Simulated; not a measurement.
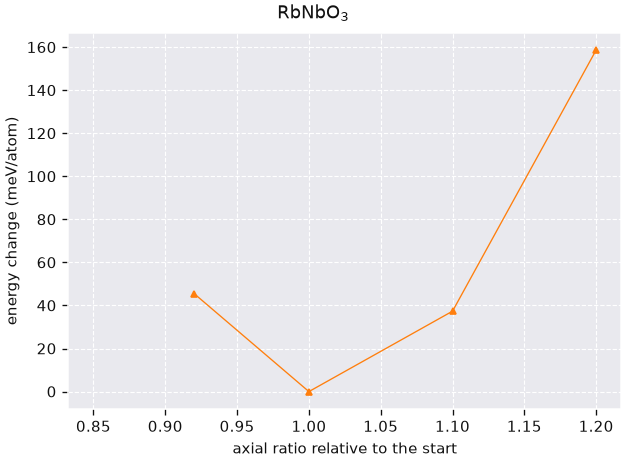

The plot gives the computed energy change against relative axial ratio for RbNbO₃, space group Amm2 (No. 38).

Structure:
```yaml
crystal:
  lattice:
    - [3.99152, 0.00000, 0.00000]
    - [0.00000, 2.91115, 2.93197]
    - [0.00000, -2.91115, 2.93197]
  atoms:
    - { symbol: Rb, position: [0.00000, 0.00000, 0.00000] }
    - { symbol: Nb, position: [0.50000, 0.52060, 0.52060] }
    - { symbol: O, position: [0.00000, 0.46440, 0.46440] }
    - { symbol: O, position: [0.50000, 0.49060, 0.96320] }
    - { symbol: O, position: [0.50000, 0.96320, 0.49060] }
```

Computed with an electronic-structure code: deformation of a crystal at fixed volume, lengths along the axis scaled against those across it, fractional coordinates fixed, by plane-wave density functional theory with PAW datasets, free energies less that of the undisturbed cell; scalar-relativistic. Level: PBE, no spin polarisation.

- wave cutoff: 420 eV
- k mesh: 8×8×8
- occupations: Gaussian
- smearing width: 0.05 eV
- k shift: (0, 0, 0) (mesh steps)
- start: as given
- path: axial
- axis direction: (0, 0, 1) (Cartesian unit vector)

The point at relative axial ratio 0.85 is left out of the plot. What does the calculation give there?

```csv
axial ratio relative to the start,energy change (meV/atom)
0.85,157
```

Note: reference crystal is not relaxed; the atomic fractions, and in a volume scan the shape, are frozen while scaling, which makes layered, chain and framework solids too stiff.

Run times: 5 of the runs behind this (PBE single point; inputs of 5 atoms) took 9.1 to 9.4 s of wall time each (median 9.2 s), on one thread (processor not recorded). The program was a development build.
